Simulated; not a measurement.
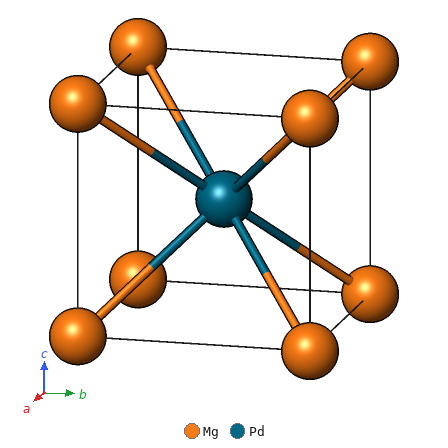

System: MgPd, space group Pm-3m (No. 221). The picture shows the conventional cell.

The given structure:
```
Mg Pd
1.0
     3.18723    0.00000    0.00000
     0.00000    3.18723    0.00000
     0.00000    0.00000    3.18723
Mg Pd
1 1
Direct
  0.00000 0.00000 0.00000
  0.50000 0.50000 0.50000
```

Method: plane-wave density functional theory, PAW datasets, Methfessel-Paxton smearing 0.2 eV: resistivity and Hall coefficient from the Boltzmann equation with scattering by harmonic phonons alone, displaced supercell. Level: PBE, no spin polarisation.

- PAW set: soft_2
- wave cutoff: 420 eV
- k mesh: 10×10×10
- supercell: (2, 2, 2)
- fine mesh: 20×20×20

The resistivity zz equals the resistivity xx.

Describe the result: the resistivity xx and Hall coefficient against temperature. The temperature takes the values 50, 100, 200, 300, 500 K.

The resistivity xx rises from 0.340 μΩ·cm at temperature 50 K to 8.604 μΩ·cm at 500 K. The Hall coefficient goes from −6.22 ×10⁻¹¹ m³/C at temperature 50 K to −5.85 ×10⁻¹¹ m³/C at 500 K, not monotonically, with a high of −5.10 ×10⁻¹¹ m³/C at 200 K. The transport lambda xx is 0.201. The transport lambda zz is 0.201. The plasma energy xx is 6.68 eV.

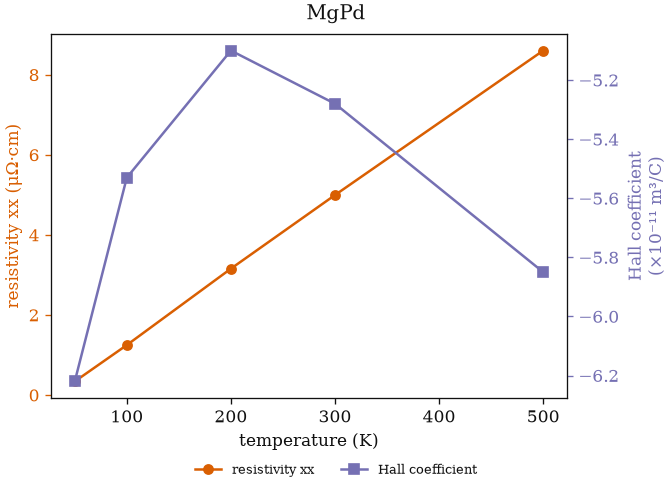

Caveats: not converged in the fine mesh; small supercell, couplings not converged in it.

Cost: the PBE phonon run behind this took 26 s of wall time on 8 threads of AMD EPYC 7R43 (Zen 3), with a peak memory of 2.1 GiB. Command: `dft run input.yaml --threads 8 --pin off --max-ram 15360MiB --backend cpu --events-out ev --progress --plain --runs-dir out`. The host was shared with other jobs. The program was a development build.
